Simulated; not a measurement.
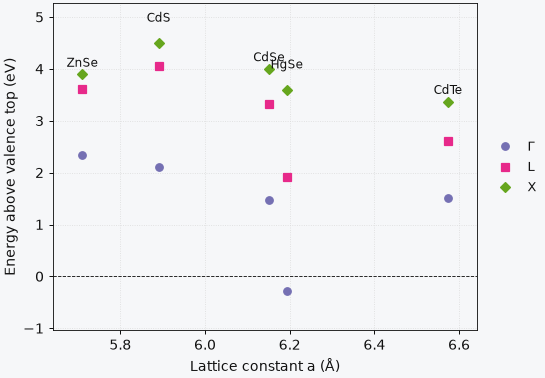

Lowest conduction level at each named k point, counted from the valence-band top at Γ, for five zincblende crystals against the lattice constant, each in the cell that this method relaxed. A negative value at Γ means that the s-like level, then filled, lies under the p-like triplet: the bands are inverted and there is no gap. All by the program with HSE06, without spin-orbit coupling, no moments; potentials: built-in PAW.

**Does the value at Γ follow the lattice constant?**

No: there is no clear trend (correlation −0.46). More than one element changes from compound to compound, so size isn't the only cause. The lowest value is −0.28 eV (HgSe) and the highest 2.34 eV (ZnSe).

**With the valence top at Γ, which of these have their lowest conduction level there too?**

ZnSe, CdS, CdSe and CdTe (direct among these points). HgSe is inverted, with no gap.

```csv
compound,a (Å),k mesh,Γ (eV),L (eV),X (eV)
ZnSe,5.710,4×4×4,2.34,3.61,3.90
CdS,5.891,4×4×4,2.10,4.06,4.50
CdSe,6.151,4×4×4,1.48,3.33,4.00
HgSe,6.193,4×4×4,−0.28,1.92,3.60
CdTe,6.573,4×4×4,1.51,2.60,3.37
```

The k mesh is coarse, so the values aren't converged, least of all with exact exchange. The PAW data sets were made with another functional. Spin-orbit coupling is left out, which matters for Hg, Te and Se. The usual form of CdS is wurtzite, though both occur. The usual form of CdSe is wurtzite, though both occur.

Run times: 5 timed runs behind this (HSE06 cell relaxation; inputs of 2 atoms) needed 35 s to 4.7 min of wall time each (median 79 s), on 2 threads of Intel Xeon at 2.5 GHz (Skylake/Cascade Lake) or Intel Xeon at 2.7 GHz. Launch command: `dft run input.yaml --threads 2 --pin off --max-ram 5632MiB --backend cpu --events-out ev --progress --plain --runs-dir out`. The hosts were shared, so the times are rough. The program was a development build.
